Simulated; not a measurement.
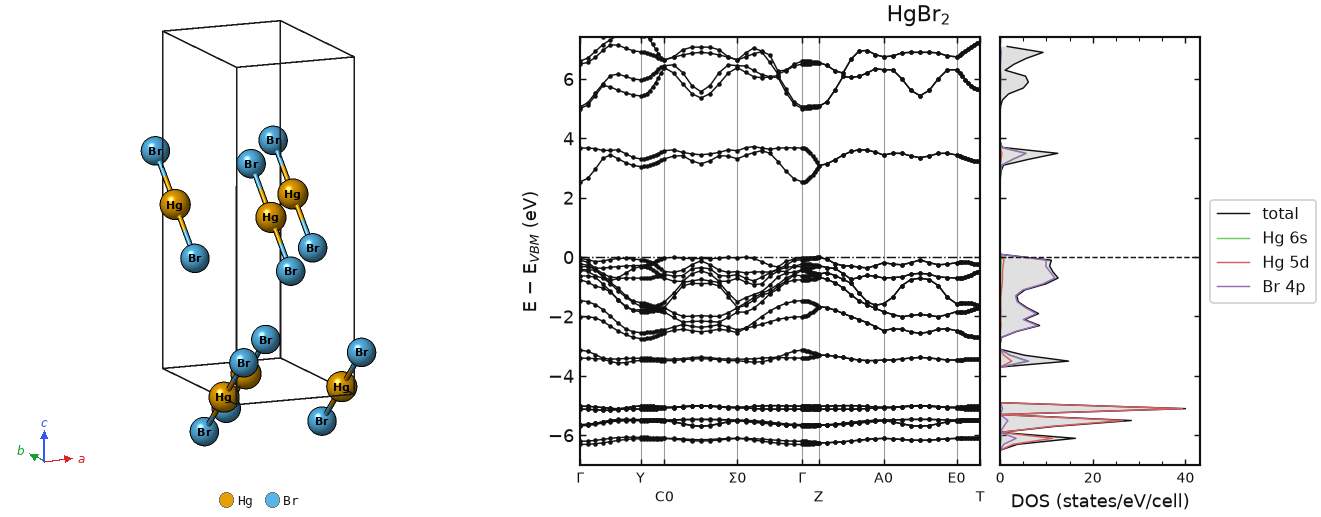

Band structure and density of states of HgBr₂, space group Cmc2_1 (No. 36), 6 atoms in the cell, beside the structure. Method: DFT, PBE, PAW with the program's default frozen-core files, scalar-relativistic, no spin polarisation, 5×5×2 k mesh, 420 eV cutoff, Fermi-Dirac smearing of 0.03 eV. Energies are counted from the top of the valence band. The path runs straight from each named point to the next. The partial curves are projected on Löwdin-orthogonalised atomic shells; they sum to less than the total at higher energies, where shells without a projector contribute.

The bands leave a gap. The gap along this path is 2.53 eV, from the valence-band top between Σ0 and Γ to the conduction-band bottom at Γ; the smallest direct gap, at Γ, is only slightly larger at 2.58 eV. The top valence band spans 0.4 eV and the lowest conduction band 1.1 eV. The direct gaps are 3.49 eV at T, 3.63 eV at E0 and 3.34 eV at Σ0. By projected weight, the top eV of the valence band is Br 4p almost alone; the bottom eV of the conduction band is Hg 6s (45 %) and Br 4p (45 %).

The atoms aren't at rest in this cell (largest force 0.5 eV/Å), so the relaxed material can differ. Spin-orbit coupling is left out, which matters for Hg.

The run behind this (6 atoms in its input) took 65 s on 2 threads (processor not recorded). The program was a development build.
